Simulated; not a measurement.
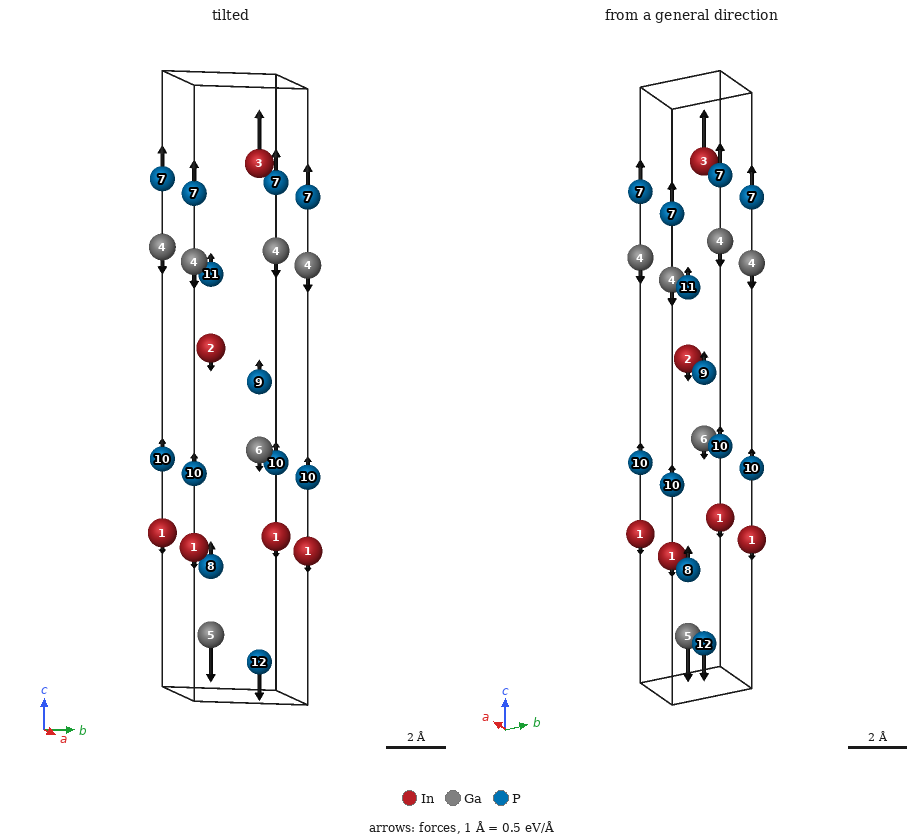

The image is a spheres-only drawing of a crystal, viewed slightly off an axis and from a general direction. Atoms at the boundary of the simulation cell (the box) are drawn once for each face, edge or corner they touch. The arrows are the computed forces on the atoms.

System: InGaP2. The numbers come from an electronic-structure code, DFT PBEsol, scalar-relativistic, plane waves, PAW, using a plane-wave cutoff of 420 eV, the zone sampled with 8×8×2 points, Gaussian smearing of 0.05 eV, no spin polarisation.

> Is this geometry relaxed?

No. The atoms still feel forces of up to about 0.7 eV/Å, far above a usual threshold of 0.01 to 0.03 eV/Å.

The structure comes from a structure listed in the Materials Project. The crystal was then opened or pressed together across a cut. A calculation with the program used it as input.

Run time: the PBEsol single point behind this (12 atoms in its input) took 22 s of wall time on 2 threads of Arm Neoverse V1, with a peak memory of 0.68 GiB. The host was shared with other jobs. The program was a development build.
